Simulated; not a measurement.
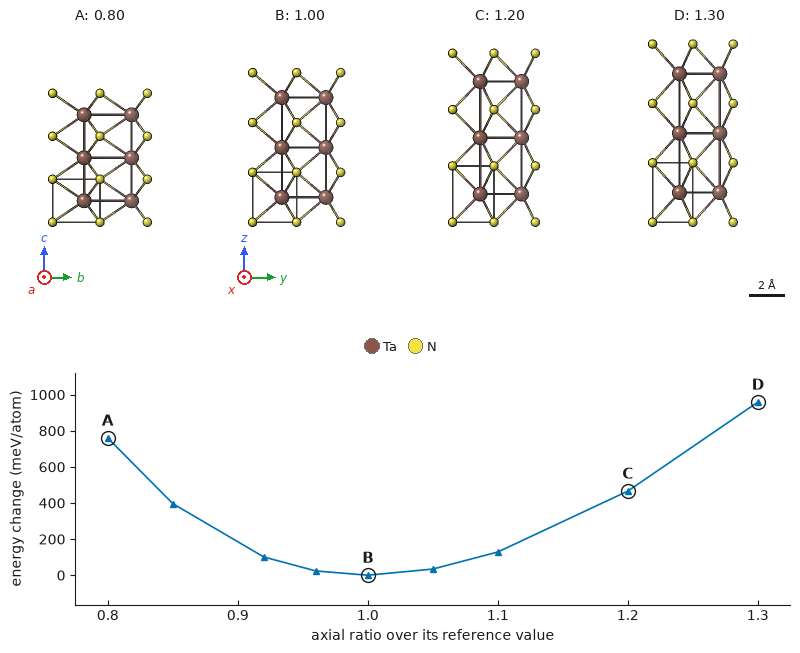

A scan of a crystal of TaN (P-6m2): the ratio of the cell's length along z to its lengths across, counted as 1 for the reference, is changed at fixed volume (a c/a path), with the atoms kept at their fractional coordinates. x, y and z are the Cartesian axes of the input. The lettered frames are marked on the plot. A ball-and-stick model of the cell of the calculation, repeated 2 × 2 × 3 with one cell outlined, seen along the a axis.

These are results of an electronic-structure code, DFT PBEsol, scalar-relativistic, plane waves, PAW, not measurements. (plane-wave cutoff 420 eV; k-point mesh 24 × 24 × 18; occupations gaussian; smearing width 0.15 eV; no spin polarisation). Energies (free energies at the smearing named) are counted from the cell as listed in its source, which wasn't relaxed.

Question: Describe the profile.

Answer: The lowest computed point lies at the relative ratio 1.00 (0 meV/atom). The end points stand at 760 meV/atom (0.80) and 959 meV/atom (1.30). The unrelaxed reference is under a pressure of −4.9 GPa. The distortion keeps the space group P-6m2. At the relative ratio 1.30 the cell of the drawing goes a 2.938 → 2.692 Å, b 2.938 → 2.692 Å, c 2.883 → 3.434 Å.

Time and hardware: 9 of the runs behind this (PBEsol single point; inputs of 2 atoms) needed 10 to 16 s of wall time each (median 15 s), on one thread of Arm Neoverse V2. Launch command: `dft run input.yaml --threads 1 --pin off --max-ram 2560MiB --backend cpu --events-out ev --progress --plain --runs-dir out`. The hosts were shared with other jobs. The program was a development build.
